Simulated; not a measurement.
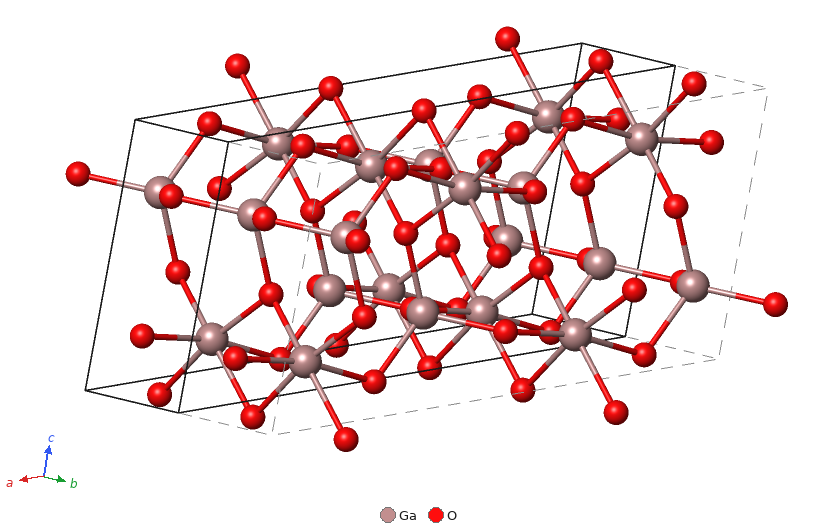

This ball-and-stick model is shown from a general direction. The structure is repeated 1×2×1 times; solid lines mark one conventional unit cell. Some neighbours outside the box are added. Cell: a = 12.454 Å, b = 3.083 Å, c = 5.878 Å, α = 90.00°, β = 103.70°, γ = 90.00°.

State composition, symmetry and coordination.

- The material is Ga$_{2}$O$_{3}$.
- Its lattice is base-centred monoclinic, its space group C2/m (No. 12).
- Counting shared atoms by their share gives 8 Ga, 12 O, or 20 atoms.
- Ga takes two kinds of site: 4i with six O in a distorted octahedral arrangement at about 2.0 to 2.1 Å; 4i with four O in a distorted tetrahedral arrangement at about 1.9 Å. O takes three kinds of site: 4i with three Ga in a distorted trigonal planar arrangement at about 1.9 to 2.0 Å; 4i with four Ga in a distorted tetrahedral arrangement at about 1.9 to 2.1 Å; 4i with three Ga at about 1.9 to 2.0 Å.
- The bonds build a three-dimensional framework.

Source of the structure: a structure listed in the Materials Project. The atoms were relaxed in a fixed cell with DFT PBE, scalar-relativistic, plane waves, PAW.

Cost: the PBE relaxation behind this (40 atoms in its input) took 41 s on 8 threads of Arm Neoverse V2, with a peak memory of 2 GiB. Launch command: `dft run input.yaml --threads 8 --pin off --max-ram 16384MiB --backend cpu --events-out ev --progress --plain --runs-dir out`. The host was shared, and the program was a development build.
